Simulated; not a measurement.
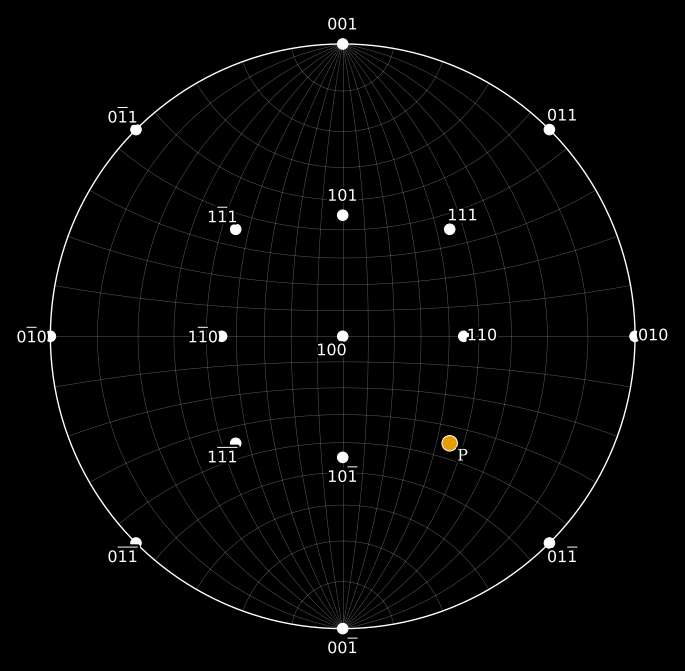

Stereographic projection of plane normals (upper hemisphere) centred on (1 0 0). Crystal: Pb, the input geometry of an electronic-structure calculation (not necessarily at equilibrium). All values are computed from the atomic coordinates in the standard setting (tolerance 0.002 Å).

a = 3.959 Å, b = 3.959 Å, c = 3.959 Å, α = 90.00°, β = 90.00°, γ = 90.00°.

Q: Index the pole marked P.

A: P is (1 1 −1), 54.7° from the centre.

Q: What is the angle between the normals of (1 −1 −1) and (1 −1 1), and what are their d_hkl = 1/|g|?

A: 70.5°; d = 2.286 Å and 2.286 Å.

The LDA single point behind this needed 1.2 s on one thread (processor not recorded). The program was a development build.
